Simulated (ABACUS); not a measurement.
## Geometry relaxation, with input and output: SrO (part 1 of 3)

- system: SrO (2 atoms in the cell)
- method: Kohn-Sham DFT of a periodic cell, r2SCAN, SG15 ONCV 1.2 PBE, no spin polarisation (ABACUS 3.10.1)

The structure derives from an entry of the Crystallography Open Database.

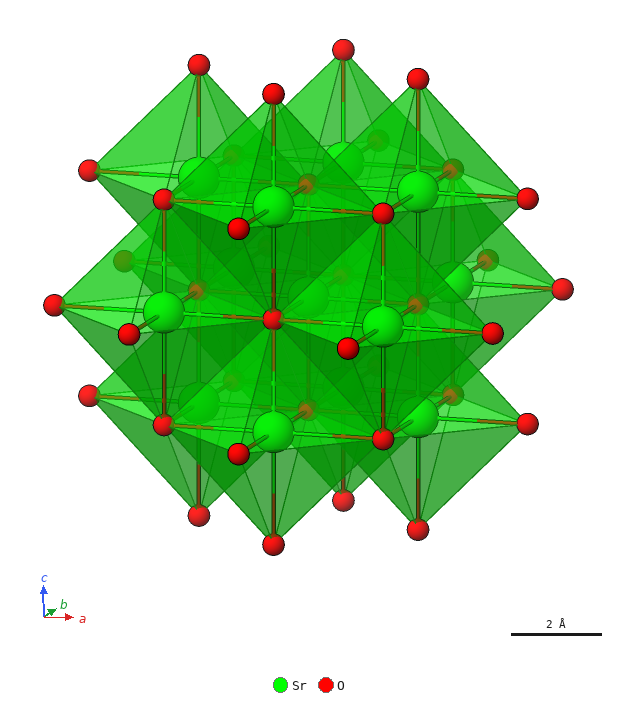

The starting structure (polyhedral view of the cell 4 times as large as that of the calculation, set on its symmetry axes, seen slightly off an axis; polyhedra are completed across the faces of the cell).

The input
```python
"""Relaxation by an ASE optimiser with ABACUS as a small file-based calculator."""
import re
import subprocess
import numpy as np
from ase.calculators.calculator import Calculator, all_changes
from ase.filters import FrechetCellFilter
from ase.io import read
from ase.optimize import BFGS
from ase.stress import full_3x3_to_voigt_6_stress
from ase.units import Bohr, GPa

atoms = read("SrO.cif")
atoms = atoms[(-atoms.numbers).argsort(kind="stable")]  # ABACUS lists atoms element by element
pseudo = {'Sr': 'Sr_ONCV_PBE-1.2.upf', 'O': 'O_ONCV_PBE-1.2.upf'}
orbital = {'Sr': 'Sr_confined-atom_9au_3s2p2d.orb', 'O': 'O_confined-atom_6au_2s2p1d.orb'}
magmoms = None
kmesh = [7, 7, 7]
params = {
    'suffix': 'SrO',
    'calculation': 'scf',
    'basis_type': 'lcao',
    'pseudo_dir': './',
    'orbital_dir': './',
    'symmetry': 1,
    'dft_functional': 'MGGA_X_R2SCAN+MGGA_C_R2SCAN',
    'ecutwfc': 100,
    'pseudo_rcut': 10,
    'nspin': 1,
    'nbands': 12,
    'ks_solver': 'genelpa',
    'smearing_method': 'fd',
    'smearing_sigma': 0.00367493,
    'scf_thr': 1e-07,
    'scf_nmax': 100,
    'mixing_type': 'broyden',
    'mixing_beta': 0.7,
    'cal_force': 1,
    'cal_stress': 1,
    'mixing_tau': 1,
    'out_mul': 1,
}


def write_input(atoms):
    symbols = atoms.get_chemical_symbols()
    elements = list(dict.fromkeys(symbols))
    lines = ["ATOMIC_SPECIES"] + [f"{e} {atoms.get_masses()[symbols.index(e)]:.4f} {pseudo[e]}" for e in elements]
    if orbital:
        lines += ["", "NUMERICAL_ORBITAL"] + [orbital[e] for e in elements]
    lines += ["", "LATTICE_CONSTANT", f"{1 / Bohr:.10f}", "", "LATTICE_VECTORS"]
    lines += [" ".join(f"{x:.10f}" for x in v) for v in atoms.cell]
    lines += ["", "ATOMIC_POSITIONS", "Direct"]
    for e in elements:
        lines += ["", e, "0.0", str(symbols.count(e))]
        for i, p in enumerate(atoms.get_scaled_positions(wrap=False)):
            if symbols[i] == e:
                mag = "" if magmoms is None else " mag " + " ".join(str(x) for x in (magmoms[i] if isinstance(magmoms[i], list) else [magmoms[i]]))
                lines.append(" ".join(f"{x:.10f}" for x in p) + " 1 1 1" + mag)
    open("STRU", "w").write("\n".join(lines) + "\n")
    open("KPT", "w").write("K_POINTS\n0\nGamma\n%d %d %d 0 0 0\n" % tuple(kmesh))
    open("INPUT", "w").write("INPUT_PARAMETERS\n" + "".join(f"{k:<20s}{v}\n" for k, v in params.items()))


class Abacus(Calculator):
    implemented_properties = ["energy", "free_energy", "forces", "stress"]

    def calculate(self, atoms=None, properties=("energy",), system_changes=all_changes):
        super().calculate(atoms, properties, system_changes)
        write_input(self.atoms)
        subprocess.run(['mpirun', '-np', '4', 'abacus'], check=True)
        log = open("OUT.SrO/running_scf.log").read()
        if "charge density convergence is achieved" not in log:
            raise RuntimeError("SCF not converged")
        rows = lambda title, n: np.array([l.split()[-3:] for l in log.split(title)[-1].split("\n")[2:2 + n]], float)
        energy = float(re.findall(r"FINAL_ETOT_IS (\S+)", log)[-1])
        stress = -rows("TOTAL-STRESS", 3) / 10 * GPa  # ABACUS prints kbar, compression positive
        self.results = dict(energy=energy, free_energy=energy, forces=rows("TOTAL-FORCE", len(self.atoms)), stress=full_3x3_to_voigt_6_stress(stress))


atoms.calc = Abacus()
opt = BFGS(FrechetCellFilter(atoms), logfile="opt.log", trajectory="relax.traj")
print("optimiser converged:", opt.run(fmax=0.01, steps=60))
```

File SrO.cif
```
data_SrO
_cell_length_a 3.62929627
_cell_length_b 3.62929627
_cell_length_c 3.62929627
_cell_angle_alpha 60.00000000
_cell_angle_beta 60.00000000
_cell_angle_gamma 60.00000000
_space_group_name_H-M_alt 'P1'
_space_group_name_Hall 'P 1'
_space_group_IT_number 1
loop_
_space_group_symop_operation_xyz
'x,y,z'
loop_
_atom_site_label
_atom_site_type_symbol
_atom_site_symmetry_multiplicity
_atom_site_Wyckoff_symbol
_atom_site_fract_x
_atom_site_fract_y
_atom_site_fract_z
_atom_site_occupancy
Sr1 Sr 1 a 0.5000000000 0.5000000000 0.5000000000 1
O1 O 1 a 0.0000000000 0.0000000000 0.0000000000 1
```

File INPUT
```
INPUT_PARAMETERS
suffix              SrO
calculation         scf
basis_type          lcao
pseudo_dir          ./
orbital_dir         ./
symmetry            1
dft_functional      MGGA_X_R2SCAN+MGGA_C_R2SCAN
ecutwfc             100
pseudo_rcut         10
nspin               1
nbands              12
ks_solver           genelpa
smearing_method     fd
smearing_sigma      0.00367493
scf_thr             1e-07
scf_nmax            100
mixing_type         broyden
mixing_beta         0.7
cal_force           1
cal_stress          1
mixing_tau          1
out_mul             1
```

File STRU
```
ATOMIC_SPECIES
Sr 87.6200 Sr_ONCV_PBE-1.2.upf
O 15.9990 O_ONCV_PBE-1.2.upf

NUMERICAL_ORBITAL
Sr_confined-atom_9au_3s2p2d.orb
O_confined-atom_6au_2s2p1d.orb

LATTICE_CONSTANT
1.8897261258

LATTICE_VECTORS
3.6595378778 -0.0000000000 -0.0000000000
1.8297689389 3.1692527683 0.0000000000
1.8297689389 1.0564175894 2.9880001650

ATOMIC_POSITIONS
Direct

Sr
0.0
1
0.5000000000 0.5000000000 0.5000000000 1 1 1

O
0.0
1
-0.0000000000 -0.0000000000 -0.0000000000 1 1 1
```

File KPT
```
K_POINTS
0
Gamma
7 7 7 0 0 0
```

Hardware: 4 threads of Intel Xeon (Sapphire Rapids), 16 GiB of memory available, shared host.

Launch command:
```bash
OMP_NUM_THREADS=1 python run_abacus.py > log
```

The program's output
```
ABACUS v3.10.1

               Atomic-orbital Based Ab-initio Computation at UStc

 ------------------------------------------------------------------------------------

 READING GENERAL INFORMATION
                           global_out_dir = OUT.SrO/
                           global_in_card = INPUT
                               pseudo_dir = ./
                              orbital_dir = ./
                                    DSIZE = 4
                                    GSIZE = 1

 READING UNITCELL INFORMATION
                                    ntype = 2
                  lattice constant (Bohr) = 1.88973
              lattice constant (Angstrom) = 1

 READING ATOM TYPE 1
                               atom label = Sr
                      L=0, number of zeta = 3
                      L=1, number of zeta = 2
                      L=2, number of zeta = 2
             number of atom for this type = 1

 READING ATOM TYPE 2
                               atom label = O
                      L=0, number of zeta = 2
                      L=1, number of zeta = 2
                      L=2, number of zeta = 1
             number of atom for this type = 1

                        TOTAL ATOM NUMBER = 2
DIRECT COORDINATES
    atom                   x                   y                   z     mag                  vx                  vy                  vz
taud_Sr1            0.5000000000        0.5000000000        0.5000000000  0.0000        0.0000000000        0.0000000000        0.0000000000
taud_O1            0.0000000000        0.0000000000        0.0000000000  0.0000        0.0000000000        0.0000000000        0.0000000000

                          Volume (Bohr^3) = 233.862
                             Volume (A^3) = 34.6548

 Lattice vectors: (Cartesian coordinate: in unit of a_0)
             +3.65954                  -0                  -0
             +1.82977            +3.16925                  +0
             +1.82977            +1.05642              +2.988
 Reciprocal vectors: (Cartesian coordinate: in unit of 2 pi/a_0)
            +0.273259           -0.157766           -0.111557
                   -0           +0.315532           -0.111557
                   +0                  -0           +0.334672
 The esolver type has been set to : ksdft_lcao

                PAO radial cut off (Bohr) = 10

 Read in pseudopotential file is Sr_ONCV_PBE-1.2.upf
                     pseudopotential type = NC
          exchange-correlation functional = PBE
                 nonlocal core correction = 0
                        valence electrons = 10
                                     lmax = 2
                           number of zeta = 0
                     number of projectors = 6
                           L of projector = 0
                           L of projector = 0
                           L of projector = 1
                           L of projector = 1
                           L of projector = 2
                           L of projector = 2
 XC functional updated to : MGGA_X_R2SCAN+MGGA_C_R2SCAN
          exchange-correlation functional = MGGA_X_R2SCAN+MGGA_C_R2SCAN
                PAO radial cut off (Bohr) = 10

 Read in pseudopotential file is O_ONCV_PBE-1.2.upf
                     pseudopotential type = NC
          exchange-correlation functional = PBE
                 nonlocal core correction = 0
                        valence electrons = 6
                                     lmax = 1
                           number of zeta = 0
                     number of projectors = 4
                           L of projector = 0
                           L of projector = 0
                           L of projector = 1
                           L of projector = 1
 XC functional updated to : MGGA_X_R2SCAN+MGGA_C_R2SCAN
          exchange-correlation functional = MGGA_X_R2SCAN+MGGA_C_R2SCAN
     initial pseudo atomic orbital number = 0

 SETUP THE ELECTRONS NUMBER
            electron number of element Sr = 10
      total electron number of element Sr = 10
             electron number of element O = 6
       total electron number of element O = 6
            AUTOSET number of electrons:  = 16
                           occupied bands = 8
                                   NLOCAL = 32
                                   NBANDS = 12
                                   NBANDS = 12
                                   NLOCAL = 32

%%%%%%%%%%%%%%%%%%%%%%%%%%%%%%%%%%%%%%%%%%%%%%%%%%%%%%%%%%%%%%%%%%%%%%%%%%%%%%%%%%%%%%%%%%%%%%%%%%%%%%%%%%
 Warning: the number of valence electrons in pseudopotential > 2 for Sr: [Kr] 5s2
 Pseudopotentials with additional electrons can yield (more) accurate outcomes, but may be less efficient.
 If you're confident that your chosen pseudopotential is appropriate, you can safely ignore this warning.
%%%%%%%%%%%%%%%%%%%%%%%%%%%%%%%%%%%%%%%%%%%%%%%%%%%%%%%%%%%%%%%%%%%%%%%%%%%%%%%%%%%%%%%%%%%%%%%%%%%%%%%%%%

 SETUP THE PLANE WAVE BASIS
 energy cutoff for charge/potential (unit:Ry) = 400
            fft grid for charge/potential = [ 45, 45, 45 ]
                        fft grid division = [ 3, 3, 3 ]
        big fft grid for charge/potential = [ 15, 15, 15 ]
                                     nbxx = 900
                                     nrxx = 24300

 SETUP PLANE WAVES FOR CHARGE/POTENTIAL
                    number of plane waves = 31415
                         number of sticks = 1309

 PARALLEL PW FOR CHARGE/POTENTIAL
     PROC   COLUMNS(POT)             PW
        1            328           7854
        2            328           7854
        3            327           7853
        4            326           7854
 --------------- sum -------------------
        4           1309          31415
                            number of |g| = 321
                                  max |g| = 36.1404
                                  min |g| = 0.410686

----------- Double Check Mixing Parameters Begin ------------
mixing_type: broyden
mixing_beta: 0.7
mixing_gg0: 1
mixing_gg0_min: 0.1
mixing_ndim: 8
----------- Double Check Mixing Parameters End ------------

 LATTICE VECTORS: (CARTESIAN COORDINATE: IN UNIT OF A0)
             +3.65954                  -0                  -0
             +1.82977            +3.16925                  +0
             +1.82977            +1.05642              +2.988
                       right hand lattice = 1
                                   NORM_A = 3.65954
                                   NORM_B = 3.65954
                                   NORM_C = 3.65954
                           ALPHA (DEGREE) = 60
                           BETA  (DEGREE) = 60
                           GAMMA (DEGREE) = 60

 The lattice vectors have been changed (STRU_SIMPLE.cif)

(for optimal symmetric configuration:)
                             BRAVAIS TYPE = 3
                     BRAVAIS LATTICE NAME = 03. Cubic F (face-centered)
                                    ibrav = 3
                                    IBRAV = 3
                                  BRAVAIS = FACE CENTERED CUBIC
                       LATTICE CONSTANT A = 5.17537
Original cell was already a primitive cell.
                        ROTATION MATRICES = 48
              PURE POINT GROUP OPERATIONS = 48
                   SPACE GROUP OPERATIONS = 48
                              POINT GROUP = O_h
               POINT GROUP IN SPACE GROUP = O_h

 SETUP K-POINTS
                                    nspin = 1
                   Input type of k points = Monkhorst-Pack(Gamma)
                                   nkstot = 343
                       right hand lattice = 1
(for reciprocal lattice: )
                             BRAVAIS TYPE = 2
                     BRAVAIS LATTICE NAME = 02. Cubic I (body-centered)
                                    ibrav = 2
                       right hand lattice = 1
(for k-lattice: )
                             BRAVAIS TYPE = 2
                     BRAVAIS LATTICE NAME = 02. Cubic I (body-centered)
                                    ibrav = 2
                       right hand lattice = 1
                        ROTATION MATRICES = 48
                               nkstot_ibz = 20
K-POINTS REDUCTION ACCORDING TO SYMMETRY
     IBZ    DIRECT_X    DIRECT_Y    DIRECT_Z  WEIGHT  ibz2bz
       1  0.00000000  0.00000000  0.00000000  0.0029       0
       2  0.14285714  0.14285714  0.14285714  0.0233       1
       3  0.28571429  0.28571429  0.28571429  0.0233       2
       4  0.42857143  0.42857143  0.42857143  0.0233       3
       5  0.14285714  0.14285714  0.00000000  0.0175       8
       6  0.28571429  0.14285714  0.28571429  0.0700       9
       7  0.42857143  0.28571429  0.42857143  0.0700      10
       8 -0.42857143  0.42857143  0.42857143  0.0700      11
       9  0.42857143  0.28571429  0.28571429  0.0700      12
      10  0.28571429  0.14285714  0.14285714  0.0350      13
      11  0.28571429  0.28571429  0.00000000  0.0175      16
      12  0.42857143  0.42857143  0.14285714  0.0700      17
      13 -0.28571429  0.42857143  0.42857143  0.0700      18
      14 -0.42857143  0.28571429  0.28571429  0.0350      19
      15  0.42857143  0.42857143  0.00000000  0.0175      24
      16 -0.14285714  0.42857143  0.42857143  0.0350      25
      17  0.42857143  0.28571429  0.14285714  0.0700      66
      18 -0.42857143  0.42857143  0.28571429  0.1399      67
      19 -0.42857143  0.42857143  0.14285714  0.0700      74
      20 -0.28571429  0.42857143  0.28571429  0.0700      75

                               nkstot now = 20
[... K-POINTS DIRECT COORDINATES: 20 rows ...]

           k-point number in this process = 20
       minimum distributed K point number = 20
[... stars of the k points ...]

[... K-POINTS CARTESIAN COORDINATES: 20 rows ...]

[... K-POINTS DIRECT COORDINATES: 20 rows ...]

 SETUP PLANE WAVES FOR WAVE FUNCTIONS
     energy cutoff for wavefunc (unit:Ry) = 100
              fft grid for wave functions = [ 45, 45, 45 ]
                    number of plane waves = 5065
                         number of sticks = 385

 PARALLEL PW FOR WAVE FUNCTIONS
     PROC   COLUMNS(POT)             PW
        1             96           1267
        2             95           1266
        3             96           1266
        4             98           1266
 --------------- sum -------------------
        4            385           5065

 SET NONLOCAL PSEUDOPOTENTIAL PROJECTORS
 SET NONLOCAL PSEUDOPOTENTIAL PROJECTORS
 max number of nonlocal projetors among all species is 6

 -------------------------------------------
 SELF-CONSISTENT
 -------------------------------------------

 SETUP SEARCHING RADIUS FOR PROGRAM TO SEARCH ADJACENT ATOMS
                  longest orb rcut (Bohr) = 9
   longest nonlocal projector rcut (Bohr) = 2.88
                     search radius (Bohr) = 23.8
              searching radius is (Bohr)) = 23.8
         searching radius unit is (Bohr)) = 1.89
                         PeriodicBoundary = 1
                        Radius(unit:lat0) = 12.6
                                   glayer = [ 6, 6, 6 ]
                             glayer_minus = [ 5, 5, 5 ]

Find the coordinate range of the input atom(unit:lat0).
                                  min_tau = [ -36.6, -21.1, -14.9 ]
                                  max_tau = [ 40.3, 23.2, 16.4 ]
                                BoxNumber = [ 11, 11, 11 ]

 SETUP EXTENDED REAL SPACE GRID FOR GRID INTEGRATION
                          real space grid = [ 45, 45, 45 ]
                 big cell numbers in grid = [ 15, 15, 15 ]
             meshcell numbers in big cell = [ 3, 3, 3 ]
                        extended fft grid = [ 24, 24, 24 ]
                dimension of extened grid = [ 64, 64, 64 ]
                            UnitCellTotal = 125
              Atom number in sub-FFT-grid = 2
    Local orbitals number in sub-FFT-grid = 32
                                ParaV.nnr = 22608
                                 init_chg = atomic

 LCAO ALGORITHM --------------- ION=   1  ELEC=   1--------------------------------

 Density error is 0.143173081777
----------------------------------------------------------
     Energy           Rydberg                 eV
----------------------------------------------------------
 E_KohnSham     -94.2597496504       -1282.4696872991
 E_Harris       -91.6487065029       -1246.9446227692
 E_Fermi        0.6060264800         8.2454132675
----------------------------------------------------------

 LCAO ALGORITHM --------------- ION=   1  ELEC=   2--------------------------------

 Density error is 0.12139949341
----------------------------------------------------------
     Energy           Rydberg                 eV
----------------------------------------------------------
 E_KohnSham     -94.4213971595       -1284.6690144902
 E_Harris       -97.8538350368       -1331.3697276530
 E_Fermi        0.7693147796         10.4670645576
----------------------------------------------------------

 LCAO ALGORITHM --------------- ION=   1  ELEC=   3--------------------------------

 Density error is 0.0299661875093
----------------------------------------------------------
     Energy           Rydberg                 eV
----------------------------------------------------------
 E_KohnSham     -94.5314973306       -1286.1670041676
 E_Harris       -94.5660969407       -1286.6377560145
 E_Fermi        0.6611602218         8.9955463072
----------------------------------------------------------
```
